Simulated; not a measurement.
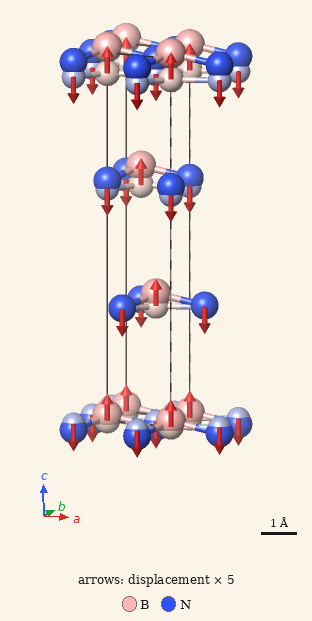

A symmetric starting cell of BN, drawn pale, and a changed version of it, drawn solid. The red arrows show how the atoms are displaced (without the part that the change of the cell carries along), magnified 5 times. Besides, the cell is strained by +6.0 % along c and none across it (volume +5.9 %). A ball-and-stick model of the conventional cell (3 times the calculation's cell), seen slightly off an axis. Lengths and directions refer to the drawn axes.

Theory: DFT PBE, scalar-relativistic, plane waves, PAW. Settings: plane-wave cutoff 420 eV; k-point mesh 12 × 12 × 12; occupations gaussian; smearing width 0.02 eV; no spin polarisation.

How are the atoms displaced, and what does the calculation give?

Answer. Atoms are displaced by 0.16 Å relative to the cell: B 0.16 Å along +c, N 0.16 Å along −c. No relaxation follows. The starting cell wasn't computed here and needn't be at equilibrium, so the pressure needn't be due to the change alone. Some distances before and after: B–N 1.445 → 1.478 Å. The space group stays R3m (No. 160). The pressure is −2.6 GPa (not all of it need come from the change, since the unchanged cell can be under pressure at this level too). The principal stresses (compression positive) are −11.0 GPa along c and 1.6 GPa across it. The largest forces, 4.2 eV/Å, act on B and N; on the B atom it points along −c. The forces point straight back along the displacements (cosine −1.00).

Cost: the PBE single point behind this (2 atoms in its input) took 7 s of wall time on one thread (processor not recorded). The command was `dft run input.yaml --threads 1 --pin off --max-ram 1331MiB --backend cpu --events-out ev --progress --plain --runs-dir out`. The program was a development build.
